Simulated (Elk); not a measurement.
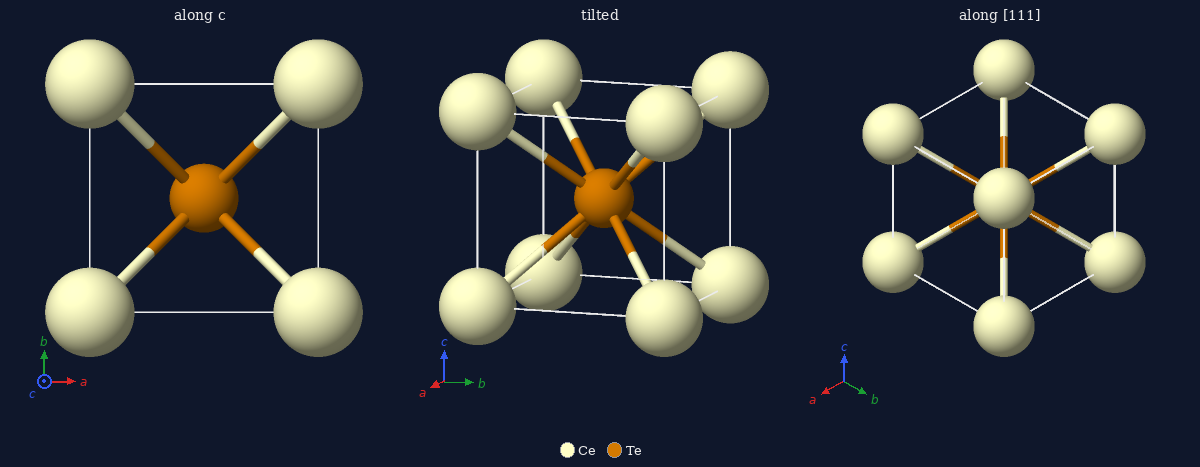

This ball-and-stick model is shown along the c axis, slightly off an axis and along [111]. The conventional unit cell is outlined; an atom on or near a face, edge or corner is repeated at each equivalent position.

The cell is given by a = 3.835 Å, b = 3.835 Å, c = 3.835 Å, α = 90.00°, β = 90.00°, γ = 90.00°.

Pairs joined by sticks: Ce–Te up to 4.18 Å (cut-off distances).

### Which compound is drawn?

CeTe. The cell holds 1 Ce, 1 Te, counting shared atoms by their share.

### Name the space group.

Pm-3m (No. 221), with Ce on 1a and Te on 1b.

### What structure family is shown?

Caesium chloride (CsCl, B2) type.

### Describe the environment of the Te atoms.

Each Te has eight Ce in a cubic arrangement at about 3.3 Å.

### Describe the bonded network.

The bonds build a three-dimensional framework.

The model was built from a structure listed in the Materials Project. The cell was then strained or its atoms displaced on purpose. It was run through Elk as a DFT input.

Time and hardware: the Elk run behind this (2 atoms in its input) took 64 s on one thread (processor not recorded). Launch command: `OMP_NUM_THREADS=1 elk`.
